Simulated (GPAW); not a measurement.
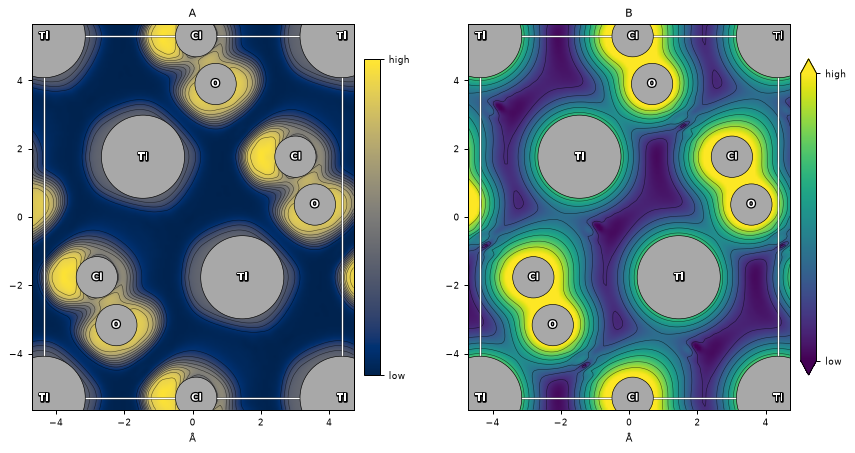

TlClO$_{3}$: 2 fields on the (110) plane of the conventional cell, with unlabelled colour scales. Grey discs cover the atomic cores.

Space group R3m; a structure from a database of computed crystals, not necessarily the ambient phase; not relaxed (largest force 0.4 eV/Å).

Level of theory: Kohn-Sham DFT of a periodic cell, PBE, GPAW PAW data sets (gpaw-data 1.2.1) in GPAW.

> Match the panels to the quantities (electron localisation function and valence pseudo-density).

Panel A: electron localisation function. Panel B: valence pseudo-density. From the grid: Cl–O (1.51 Å): the density is about 2.2 e/Å³ at the midpoint; the ELF peaks at about 0.75 between the atoms: localised, covalent bonding. Tl–O (3.01 Å): ρ is about 0.11 e/Å³ halfway; the ELF is about 0.10 at the midpoint; no shared electron pair shows on this line.

Time and hardware: the PBE single point behind this (5 atoms in its input) needed 65 s (wall time) on one thread of Intel Xeon Platinum 8488C (Sapphire Rapids). The host was shared, so the time is rough.
